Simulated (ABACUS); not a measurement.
# A series of single points on MgS

System: MgS (F-43m, 2 atoms in the cell).
Method: Kohn-Sham DFT of a periodic cell, PBE, PseudoDojo NC SR 0.4.1 PBE standard, no spin polarisation (ABACUS 3.10.1).

The 7 runs differ only in the geometry, by an even scaling of the cell at fixed fractional positions. The structure derives from a Materials Project entry.

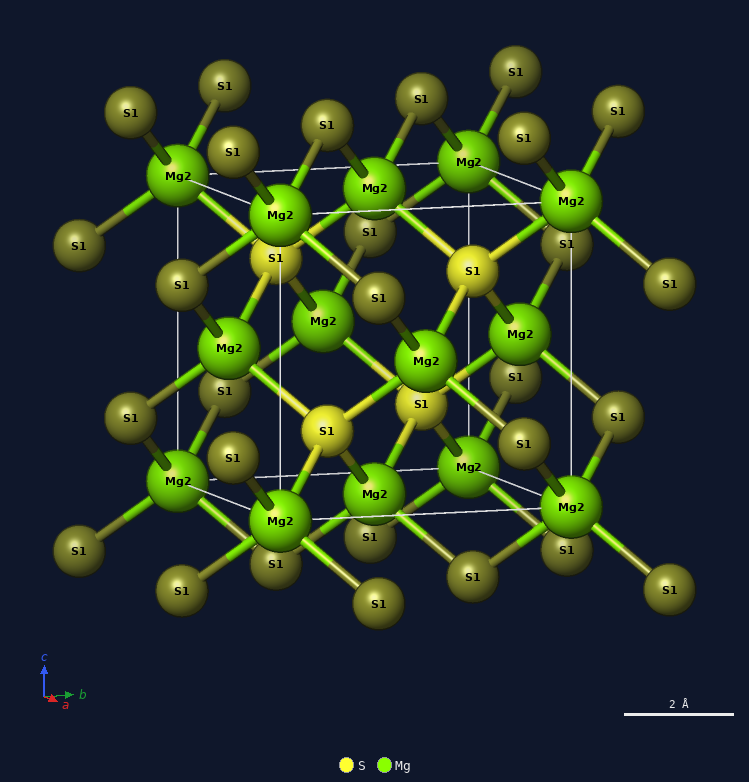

Figure 1. The structure of run 4 (ball-and-stick view of the cell 4 times as large as that of the calculation, set on its symmetry axes, seen slightly off an axis; neighbours outside the cell are drawn fainter; atoms are numbered from 1 in the order of the input).

### The input of run 4
```
INPUT_PARAMETERS
suffix              MgS
calculation         scf
basis_type          lcao
pseudo_dir          ./
orbital_dir         ./
symmetry            1
dft_functional      pbe
ecutwfc             100
pseudo_rcut         10
nspin               1
nbands              12
ks_solver           genelpa
smearing_method     fd
smearing_sigma      0.00367493
scf_thr             1e-07
scf_nmax            100
mixing_type         broyden
mixing_beta         0.7
cal_force           1
cal_stress          1
out_mul             1
```

### File STRU of run 4
```
ATOMIC_SPECIES
S 32.0600 S.upf
Mg 24.3050 Mg.upf

NUMERICAL_ORBITAL
S_confined-atom_7au_2s2p1d.orb
Mg_confined-atom_8au_3s2p1d.orb

LATTICE_CONSTANT
1.8897261246

LATTICE_VECTORS
0.0000000000 2.8331200468 2.8331200468
2.8331200468 0.0000000000 2.8331200468
2.8331200468 2.8331200468 0.0000000000

ATOMIC_POSITIONS
Direct

S
0.0
1
0.2500000000 0.2500000000 0.2500000000 1 1 1

Mg
0.0
1
0.0000000000 0.0000000000 0.0000000000 1 1 1
```

### File KPT of run 4
```
K_POINTS
0
Gamma
8 8 8 0 0 0
```

Command:
```bash
OMP_NUM_THREADS=1 mpirun -np 4 abacus > log
```

Run 6 differs from it as follows:
```diff
-0.0000000000 2.8331200468 2.8331200468
-2.8331200468 0.0000000000 2.8331200468
-2.8331200468 2.8331200468 0.0000000000
+0.0000000000 2.8704022176 2.8704022176
+2.8704022176 0.0000000000 2.8704022176
+2.8704022176 2.8704022176 0.0000000000
```

### Results, with one run withheld

```csv
run,volume per atom (Å³),"free energy per atom, from the lowest run given (meV)",pressure (GPa),gap on the mesh (eV)
1,21.376,34.13,5.83,4.10
2,21.831,19.74,4.30,3.98
3,22.285,9.53,2.92,3.86
4,22.740,3.11,1.67,3.75
5,23.195,0.00,0.53,3.64
6,23.650,?,?,?
7,24.105,2.73,−1.42,3.43
```

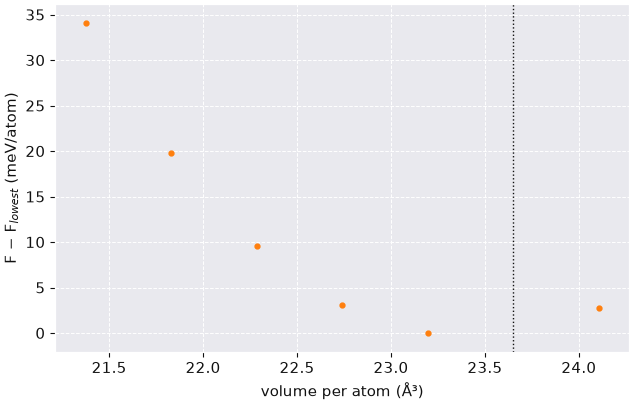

Figure 2. Free energy per atom of the runs given; the dotted line marks run 6.

Estimate the energy of run 6 from the others.

A cubic polynomial in V^(−2/3) (the Birch–Murnaghan form), fitted to the 6 runs given, misses them by at most 0.02 meV per atom. With x = V^(−2/3) − 0.12525 Å⁻², it reads F = 5.2198 + 3607.7 x + 5.8588e+05 x² + 7.979e+05 x³ (meV per atom). At run 6 it gives 0.00 meV per atom, and the run itself gives −0.09. The slope of the fit gives a pressure −dF/dV of −0.49 GPa there, and the run prints −0.49 GPa. The fit has its minimum at 23.423 Å³ per atom, where V d²F/dV² gives 52.5 GPa: the bulk modulus at this level, since symmetry fixes the shape and the positions. The gap on the mesh goes, without turning, from 4.10 eV in run 1 to 3.43 eV in run 7; run 6 has 3.53 eV. These are gaps of this functional on this mesh, which can miss the band edges; they aren't the measured gap.

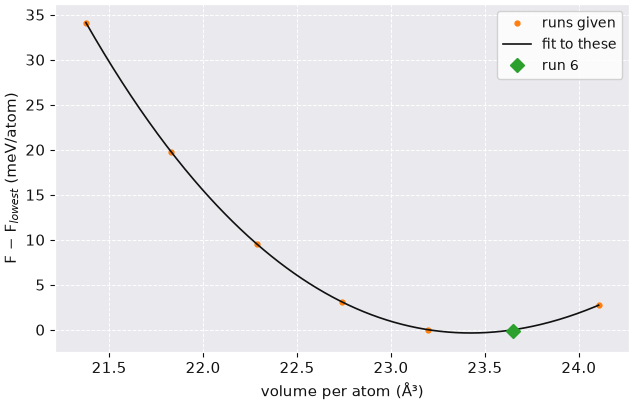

Figure 3. The fit and the withheld run.

### Some lines of the output (run 6)
```
[...]
 E_Fermi        0.3114550430         4.2375632553
 E_Fermi        0.3360908650         4.5727508098
 E_Fermi        0.3319523907         4.5164439782
 E_Fermi        0.3333720000         4.5357587542
 E_Fermi        0.3336586826         4.5396592705
 E_Fermi        0.3336911570         4.5401011080
 E_Fermi        0.3337047631         4.5402862274
 E_Fermi        0.3337056541         4.5402983499
 E_KS(sigma->0) -141.0539157149      -1919.1369789344
 E_Fermi        0.3337055779         4.5402973144
 final etot is -1919.1369789 eV
 EFERMI = 4.5402973144 eV
 TOTAL-PRESSURE: -4.925179 KBAR
 !FINAL_ETOT_IS -1919.1369789344053061 eV
```

Notes: Points of doubt noted for this run: home made orbitals.

Wall times with 2 atoms in the input: PBE equation of state (6 runs), 2.8 to 3.4 s each; PBE single point, 3.4 s. They ran on 4 MPI ranks of Intel Xeon Platinum 8581C (Emerald Rapids). This isn't a like-for-like benchmark. The hosts were shared with other jobs, which can slow a run.
